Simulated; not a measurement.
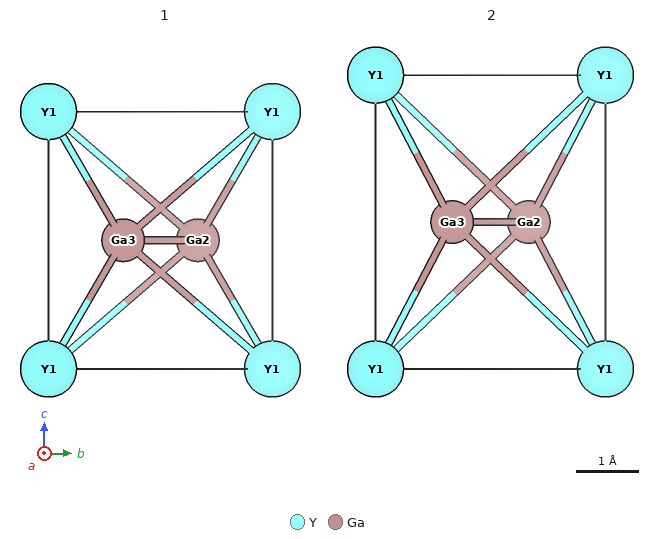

Two geometries of crystalline YGa$_{2}$ (a generated structure, set up in P6/mmm) (coarse preliminary run), drawn at one scale. One is the start of a relaxation, the other its converged end. Style: ball-and-stick. Shown: the cell of the calculation, along the a axis.

Method: DFT r2SCAN, scalar-relativistic, plane waves, PAW. Set-up: plane-wave cutoff 500 eV; k-point mesh 6 × 6 × 4; occupations gaussian; smearing width 0.1 eV; no spin polarisation; cell and atoms relaxed; force threshold 0.05 eV/Å; at most 60 steps.

Which geometry has the lower energy?

Structure 1 is the relaxed one. Case: Sr → Y on all its sites, cell and atoms relaxed. No atom moves by more than 0.005 Å relative to the cell. The volume changes by −16.9 %, with a = b 4.283 → 4.171 Å (−2.6 %), c 4.740 → 4.152 Å (−12.4 %). Some distances before and after: Y1–Ga2 3.425 → 3.180 Å, Ga2–Ga3 2.473 → 2.408 Å. The space group stays P6/mmm (No. 191). Over 4 accepted moves (5 points after the start) the energy falls by 178 meV per atom. All forces vanish by symmetry, so only the cell relaxes. Pressure: −9.09 GPa at the start and −0.08 GPa at the end. The SCF was repeated once at an unchanged geometry on a basis and grid sized afresh for the cell, which shifted the energy by 0.8 meV per atom at most. The run took of the order of 30 core-seconds on a shared host.
